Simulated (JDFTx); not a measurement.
# A series of single points on Ta

System: Ta (Im-3m, 1 atom in the cell).
Method: Kohn-Sham DFT of a periodic cell, LDA, PseudoDojo-SR-LDA-0.4.1-standard, no spin polarisation (JDFTx 1.7.0 (patched build)).

The 7 runs differ only in the geometry, by an even scaling of the cell at fixed fractional positions. The structure derives from an entry of the Crystallography Open Database.

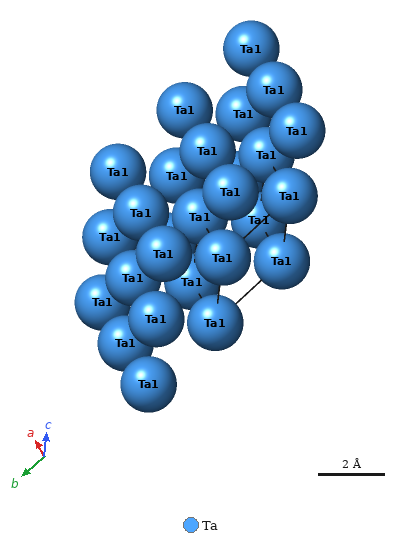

Figure 1. The structure of run 4 (spheres-only view of the cell of the calculation, repeated 2 × 2 × 2, seen at an oblique angle; atoms are numbered from 1 in the order of the input). An atom can appear more than once, as a periodic image.

**Input file of run 4**
```
include Ta.lattice
coords-type Lattice
include Ta.ionpos

ion-species pseudo/Ta.upf
elec-cutoff 29
elec-ex-corr lda-PW
kpoint-folding 11 11 11
elec-smearing Fermi 0.0018374661
elec-n-bands 12
electronic-SCF nIterations 100 energyDiffThreshold 1e-09
electronic-minimize nIterations 30 energyDiffThreshold 1e-7
forces-output-coords Cartesian

dump-name run.$VAR
dump End Ecomponents EigStats BandEigs Kpoints Forces Stress ElecDensity Dtot KEdensity
```

**File Ta.lattice of run 4**
```
lattice \
   -3.1204669551     3.1204669551     3.1204669551 \
    3.1204669551    -3.1204669551     3.1204669551 \
    3.1204669551     3.1204669551    -3.1204669551
```

**File Ta.ionpos of run 4**
```
ion Ta     0.0000000000     0.0000000000     0.0000000000 1
```

Command:
```bash
jdftx -c 1 -i Ta.in -o Ta.out
```

Run 6 differs from it as follows:
```diff
-   -3.1204669551     3.1204669551     3.1204669551 \
-    3.1204669551    -3.1204669551     3.1204669551 \
-    3.1204669551     3.1204669551    -3.1204669551
+   -3.1615304398     3.1615304398     3.1615304398 \
+    3.1615304398    -3.1615304398     3.1615304398 \
+    3.1615304398     3.1615304398    -3.1615304398
```

**Results, with one run withheld**

```tsv
run	volume per atom (Å³)	free energy per atom, from the lowest run given (meV)	pressure (GPa)
1	16.930	0.00	2.21
2	17.290	0.45	−2.56
3	17.650	11.08	−6.84
4	18.010	30.81	−10.67
5	18.371	58.68	−14.08
6	18.731	?	?
7	19.091	135.39	−19.85
```

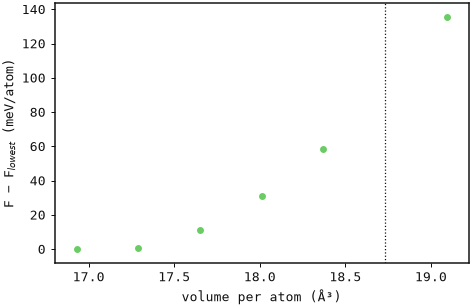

Figure 2. Free energy per atom of the runs given; the dotted line marks run 6.

Estimate the energy of run 6 from the others.

A cubic polynomial in V^(−2/3) (the Birch–Murnaghan form), fitted to the 6 runs given, misses them by at most 0.02 meV per atom. With x = V^(−2/3) − 0.14632 Å⁻², it reads F = 21.92 − 10488 x + 1.1872e+06 x² + 1.3676e+06 x³ (meV per atom). At run 6 it gives 93.80 meV per atom, and the run itself gives 93.79. The slope of the fit gives a pressure −dF/dV of −17.12 GPa there, and the run prints −17.13 GPa. The fit has its minimum at 17.093 Å³ per atom, where V d²F/dV² gives 228 GPa: the bulk modulus at this level, since symmetry fixes the shape and the positions.

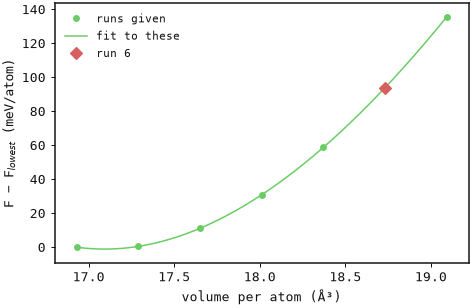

Figure 3. The fit and the withheld run.

**Some lines of the output (run 6)**
```
[...]
unit cell volume = 126.401
     Etot =      -59.2709652478410334
        F =      -59.2713063885001219
	HOMO-LUMO gap: +0.002944
	Optical gap  : +0.012045 at state 27 ( [ +0.090909 +0.272727 -0.181818 ] spin 0 )
```

Notes: Spin–orbit coupling is left out, which matters for Ta.

Run times: 6 timed runs behind this (LDA equation of state) took 14 to 15 s of wall time each (median 15 s), on one thread of Intel Xeon Platinum 8488C (Sapphire Rapids). The hosts were shared with other jobs.
